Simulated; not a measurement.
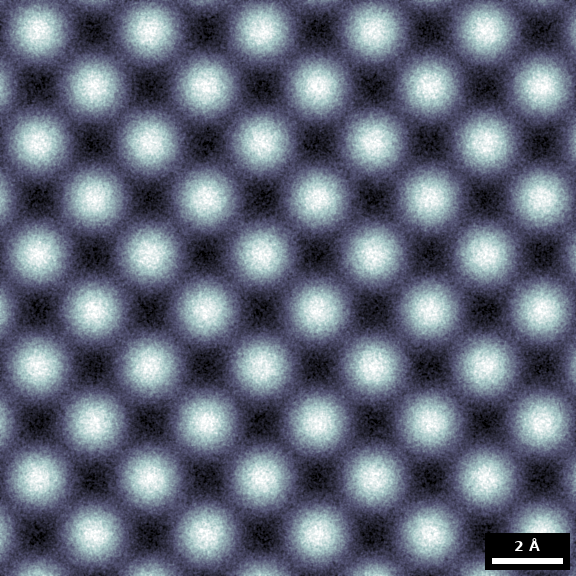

An image along [001] of one of the structures below (computed or model cells, partly hypothetical, each in its standard cell). The image is simulated as a sum over atoms of Z^1.7, blurred by a 1.25 Å probe (no channelling). The probe carries 15 % of its weight in a tail 2.5 times as wide. The display is stretched by a gamma of 0.65; percentages refer to the linear signal. Shot noise was added.

A. Sn
Space group Fd-3m:1 (No. 227). a = 6.476 Å, b = 6.476 Å, c = 6.476 Å, α = 90.00°, β = 90.00°, γ = 90.00°
```json
{"atom": "Sn", "site": "8a", "symmetry": "-43m", "x": "0.0000", "y": "0.0000", "z": "0.0000"}
```

B. Se
Space group Pm-3m (No. 221). a = 2.831 Å, b = 2.831 Å, c = 2.831 Å, α = 90.00°, β = 90.00°, γ = 90.00°
```json
{"atom": "Se", "site": "1a", "symmetry": "m-3m", "x": "0.0000", "y": "0.0000", "z": "0.0000"}
```

C. Sn
Space group P6_3/mmc (No. 194). a = 3.357 Å, b = 3.357 Å, c = 11.121 Å, α = 90.00°, β = 90.00°, γ = 120.00°
```
atom  site  symmetry       x       y       z
  Sn    2a      -3m.  0.0000  0.0000  0.0000
  Sn    2c      -6m2  0.3333  0.6667  0.2500
```

D. Sn
Space group Pm-3m (No. 221). a = 3.052 Å, b = 3.052 Å, c = 3.052 Å, α = 90.00°, β = 90.00°, γ = 90.00°
| atom | site | symmetry | x | y | z |
| --- | --- | --- | --- | --- | --- |
| Sn | 1a | m-3m | 0.0000 | 0.0000 | 0.0000 |

Question: Which structure was imaged?

Answer: A, Sn. Along [001] the projected cells are A 2.29 × 2.29 Å, 90°; B 2.83 × 2.83 Å, 90°; C 3.36 × 3.36 Å, 120°; D 3.05 × 3.05 Å, 90°. The image repeats as A does.

Structure A: the end point of a relaxation with DFT, LDA (PW92), plane waves (420 eV) with PAW, scalar-relativistic.

Time and hardware: 4 timed runs behind this needed 3.3 to 36 s of wall time each, on one thread of Intel Xeon Platinum 8259CL (Skylake/Cascade Lake), where recorded. Launch command of the longest: `dft run input.yaml --threads 1 --pin off --max-ram 3584MiB --backend cpu --events-out ev --progress --plain --runs-dir out`. Some hosts were shared, so the times are rough. The program was a development build.
